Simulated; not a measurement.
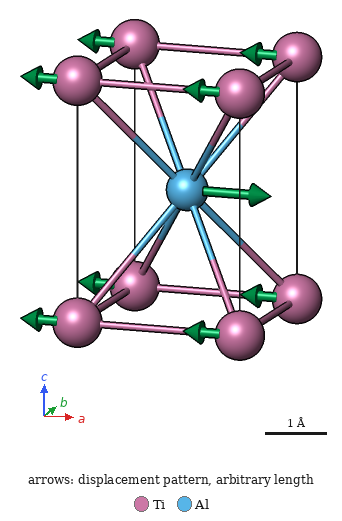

Phonons of crystalline TiAl, space group P4/mmm (No. 123), at the zone centre. The optical levels lie at 260 (×2), 302 cm⁻¹. One mode is drawn. Displacements are drawn as green arrows; their common scale and sign are arbitrary. The picture is a ball-and-stick view of the cell of the calculation, seen slightly off an axis.

Level of theory: DFT PBE, scalar-relativistic, plane waves, PAW. Set-up: plane-wave cutoff 420 eV; k-point mesh 20 × 20 × 14; occupations fermi dirac; smearing width 0.15 eV; no spin polarisation.

The frequencies depend somewhat on the k-mesh and the smearing.

Q: Which of these frequencies is the drawn mode's?

A: The level at 260 cm⁻¹. This is the E_u mode (doubly degenerate; one member of the set is drawn), the lowest optical level, infrared-active by symmetry. The Al sublattice moves against the Ti sublattice, along a; the kinetic energy is shared as Al 64 %, Ti 36 %. In this calculation the crystal has no gap, so free carriers would screen its infrared response.

The PBE phonon run behind this took 55 min on one thread of Intel Xeon at 2.7 GHz, with a peak memory of 2.1 GiB. The command was `dft run input.yaml --threads 1 --pin off --max-ram 2560MiB --backend cpu --events-out ev --progress --plain --runs-dir out`. The host was shared with other jobs. The program was a development build.
